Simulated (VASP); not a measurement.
**Ge: 7 runs along one coordinate**

System: Ge (Fd-3m, 2 atoms in the cell).
Method: Kohn-Sham DFT of a periodic cell, PBEsol, VASP PAW PBE potentials, recommended, no spin polarisation (VASP 6.6.1).

The 7 runs differ only in the geometry, by an even scaling of the cell at fixed fractional positions. The structure derives from an entry of the Crystallography Open Database.

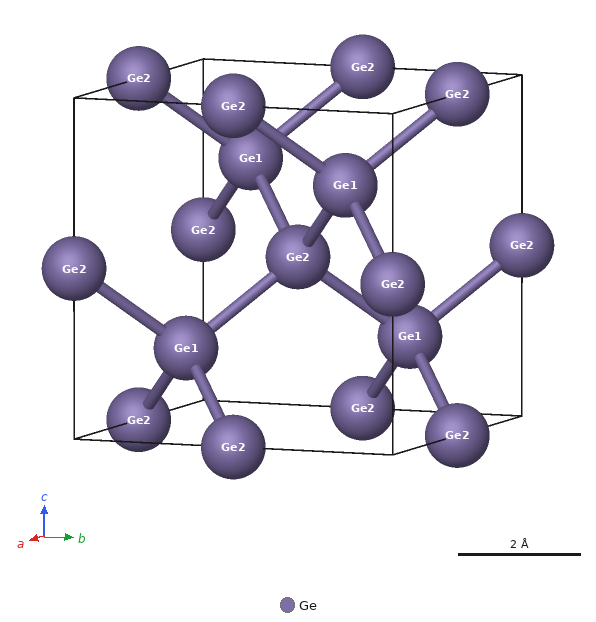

Figure 1. The structure of run 4 (ball-and-stick view of the cell 4 times as large as that of the calculation, set on its symmetry axes, seen slightly off an axis; atoms are numbered from 1 in the order of the input).

### INCAR of run 4
```
PREC = Accurate
ENCUT = 520
EDIFF = 1E-7
ISMEAR = -1
SIGMA = 0.05
LREAL = False
LASPH = True
NELM = 100
ALGO = Normal
ISIF = 2
LWAVE = False
LCHARG = False
GGA = PS
NBANDS = 21
```

### KPOINTS of run 4
```
Automatic mesh
0
Gamma
  8 8 8
```

### POSCAR of run 4
```
Ge
1.0
    0.0000000000      2.8289100000      2.8289100000
    2.8289100000      0.0000000000      2.8289100000
    2.8289100000      2.8289100000      0.0000000000
Ge
2
Direct
    0.7500000000      0.7500000000      0.7500000000
    0.5000000000      0.5000000000      0.5000000000
```

Command:
```bash
cat potpaw_PBE.64/Ge_d/POTCAR > POTCAR
mpirun -np 1 vasp_std > vasp.out
```

Lattice vectors (Å) and fractional positions of run 4:
```
   0.000000    2.828910    2.828910
   2.828910    0.000000    2.828910
   2.828910    2.828910    0.000000
Ge  0.750000  0.750000  0.750000
Ge  0.500000  0.500000  0.500000
```

Run 6 differs from it as follows:
```diff
-    0.0000000000      2.8289100000      2.8289100000
-    2.8289100000      0.0000000000      2.8289100000
-    2.8289100000      2.8289100000      0.0000000000
+    0.0000000000      2.8661367691      2.8661367691
+    2.8661367691      0.0000000000      2.8661367691
+    2.8661367691      2.8661367691      0.0000000000
```

### Results, with one run withheld

```csv
run,volume per atom (Å³),"free energy per atom, from the lowest run given (meV)",pressure (GPa),gap on the mesh (eV)
1,21.281,24.91,5.52,0.32
2,21.733,11.79,3.65,0.25
3,22.186,3.70,1.98,0.18
4,22.639,0.00,0.55,0.00
5,23.092,0.14,−0.75,0.00
6,23.545,?,?,?
7,23.997,10.58,−2.98,0.00
```

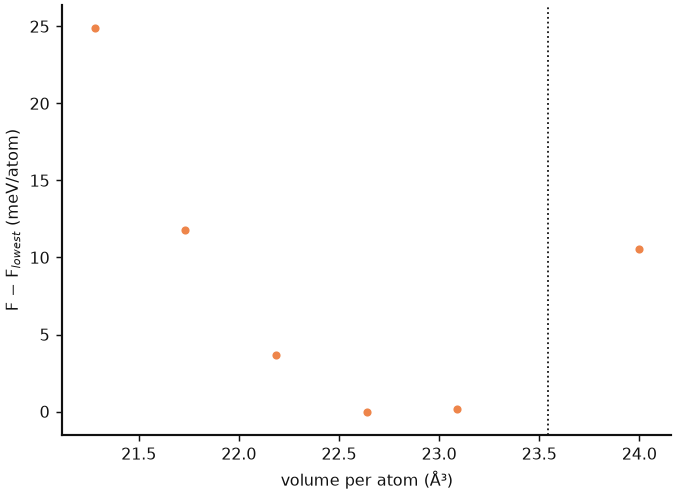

Figure 2. Free energy per atom of the runs given; the dotted line marks run 6.

Fit the runs given and predict run 6.

A cubic polynomial in V^(−2/3) (the Birch–Murnaghan form), fitted to the 6 runs given, misses them by at most 0.03 meV per atom. With x = V^(−2/3) − 0.12562 Å⁻², it reads F = 0.94323 + 1931.5 x + 6.9956e+05 x² + 2.9094e+06 x³ (meV per atom). At run 6 it gives 3.84 meV per atom, and the run itself gives 3.77. The slope of the fit gives a pressure −dF/dV of −1.87 GPa there, and the run prints −1.93 GPa. The two needn't agree exactly: the fit is approximate, and the printed stress carries an error of its own. The fit has its minimum at 22.839 Å³ per atom, where V d²F/dV² gives 66.2 GPa: the bulk modulus at this level, since symmetry fixes the shape and the positions. The gap on the mesh lies between 0.00 eV (run 4) and 0.32 eV (run 1); run 6 has 0.00 eV. These are gaps of this functional on this mesh, which can miss the band edges; they aren't the measured gap.

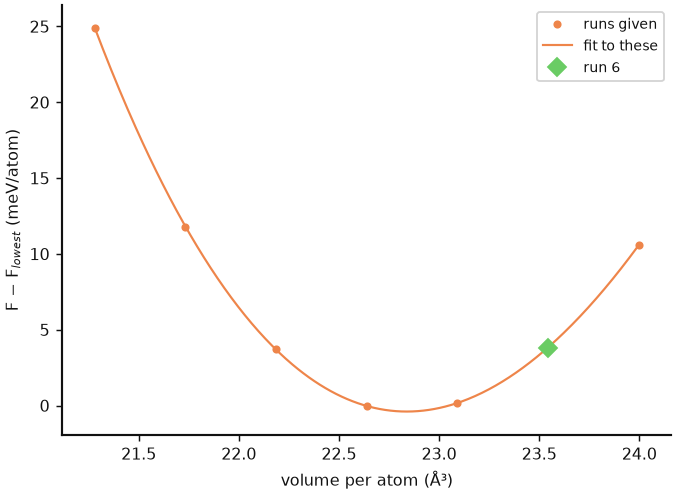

Figure 3. The fit and the withheld run.

### OSZICAR and lines of OUTCAR (run 6)
```
N       E                     dE             d eps       ncg     rms          rms(c)
DAV:   1     0.191219082956E+03    0.19122E+03   -0.14872E+04  1386   0.360E+03
DAV:   2     0.184387889211E+02   -0.17278E+03   -0.16745E+03  1223   0.615E+02
DAV:   3    -0.900200755642E+01   -0.27441E+02   -0.27227E+02  1403   0.145E+02
DAV:   4    -0.997546763942E+01   -0.97346E+00   -0.97288E+00  1383   0.317E+01
DAV:   5    -0.999182862885E+01   -0.16361E-01   -0.16361E-01  1406   0.459E+00    0.309E+00
DAV:   6    -0.989888064533E+01    0.92948E-01   -0.33668E-02  1660   0.229E+00    0.176E+00
DAV:   7    -0.985421298907E+01    0.44668E-01   -0.53338E-02  1339   0.239E+00    0.154E-01
DAV:   8    -0.985513984266E+01   -0.92685E-03   -0.62687E-03  1392   0.111E+00    0.502E-02
DAV:   9    -0.985525930131E+01   -0.11946E-03   -0.23175E-04  1364   0.214E-01    0.113E-02
DAV:  10    -0.985527679359E+01   -0.17492E-04   -0.22728E-05  1450   0.376E-02    0.546E-03
DAV:  11    -0.985527789618E+01   -0.11026E-05   -0.54101E-06  1615   0.367E-02    0.151E-03
DAV:  12    -0.985527749338E+01    0.40279E-06   -0.95302E-07  1637   0.186E-02    0.300E-04
DAV:  13    -0.985527746523E+01    0.28154E-07   -0.19581E-08   829   0.142E-03
   1 F= -.98552775E+01 E0= -.98547265E+01  d E =-.110200E-02
[... from OUTCAR:]
  free energy    TOTEN  =        -9.85527747 eV
  energy without entropy =       -9.85417547  energy(sigma->0) =       -9.85472647
 E-fermi :   4.4428     XC(G=0):  -9.9428     alpha+bet :-10.0149
  free  energy   TOTEN  =        -9.8552774652 eV
  energy  without entropy=       -9.8541754674  energy(sigma->0) =       -9.85472647
```

Wall time of the runs with 2 atoms in the input: PBEsol equation of state (6 runs), 12 to 14 s each; PBEsol single point, 13 s. They ran on one MPI rank of Intel Xeon 6975P-C (Granite Rapids). The times give a sense of scale, and aren't a controlled comparison. The hosts were shared with other jobs, which can slow a run.
